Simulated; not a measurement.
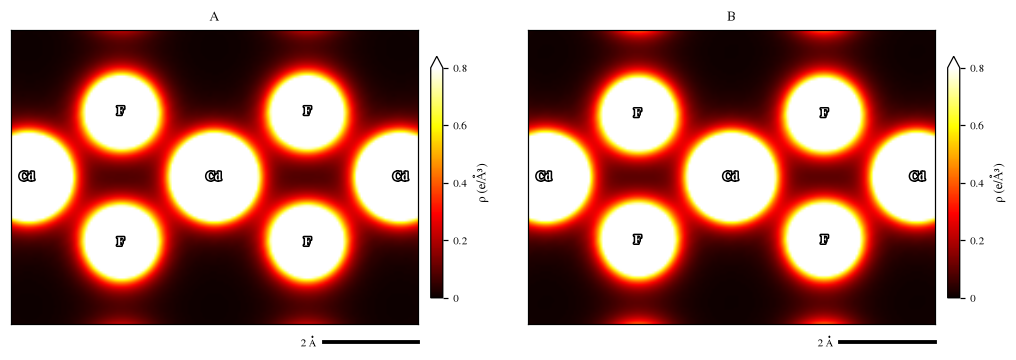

CdF2. The valence electron density of two cells that differ in size and shape, on the (011̄) plane of each (indices in the axes of the calculation cell), at one length scale and on one colour scale; one has 14.0 and the other 14.6 Å³ an atom.

Computed with DFT PBEsol, scalar-relativistic, plane waves, PAW.

Core electrons are frozen (PAW), and the valence fields are smoothed inside the atomic spheres.

Question: Which is the denser cell? Describe the effect of the change.

Answer: Panel B is the smaller cell, by 4 % in volume. From the larger cell to the smaller, the shortest Cd–F contact goes from 2.42 to 2.40 Å, and the density at its midpoint from 0.26 to 0.28 e/Å³; the pressure goes from −9 to −7 GPa.

Of two timed runs behind this (PBEsol single point; inputs of 3 atoms), the shorter took 4 s of wall time and the longer 4.6 s, on one thread of Arm Neoverse V1. The hosts were shared, so the times are rough. The program was a development build.
